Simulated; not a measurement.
Read the following structure.

```
Se Mo
1.0
     3.26933    0.00000    0.00000
    -1.63467    2.83132    0.00000
     0.00000    0.00000   37.99241
Se Mo
8 4
Cartesian
  0.0000 1.8875 7.4971
  0.0000 1.8875 10.8239
  1.6347 0.9438 14.0517
  1.6347 0.9438 17.3804
  0.0000 1.8875 20.6120
  0.0000 1.8875 23.9407
  1.6347 0.9438 27.1685
  1.6347 0.9438 30.4953
  1.6347 0.9438 9.1592
  0.0000 1.8875 15.7161
  1.6347 0.9438 22.2763
  0.0000 1.8875 28.8332
```

Question: What crystal do these data define?

Answer: It has the composition MoSe$_{2}$. There are 12 atoms in the cell: 4 Mo, 8 Se. Se is linked to three Mo in a trigonal pyramidal arrangement at 2.51 Å. The Mo atoms are each bonded to six Se in a trigonal prismatic arrangement at 2.51 Å. Not all metal-metal contacts are counted. The bonds build MoSe2 layers parallel to (001).

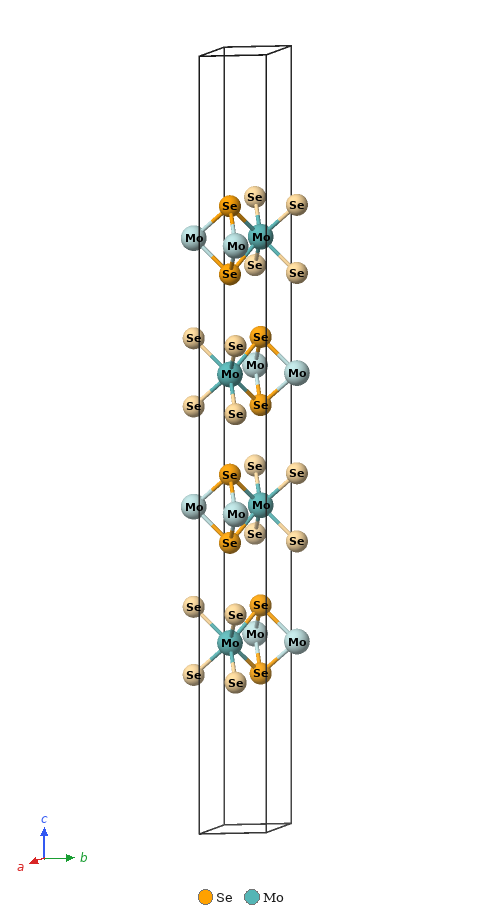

This ball-and-stick model is shown slightly off an axis. The edges of the simulation cell are marked. Bonds that leave the box are completed with the atoms at their other ends, in fainter colours.

The structure comes from a structure as deposited in the Crystallography Open Database, from which, or from its relaxed cell, a slab was cut. The atoms were relaxed in a fixed cell with DFT PBEsol, scalar-relativistic, plane waves, PAW.

Cost: the PBEsol relaxation behind this (12 atoms in its input) took 88 s on 2 threads of Intel Xeon Platinum 8375C (Ice Lake), with a peak memory of 1 GiB. The command was `dft run input.yaml --threads 2 --pin off --max-ram 5120MiB --backend cpu --events-out ev --progress --plain --runs-dir out`. The host was shared, and the program was a development build.
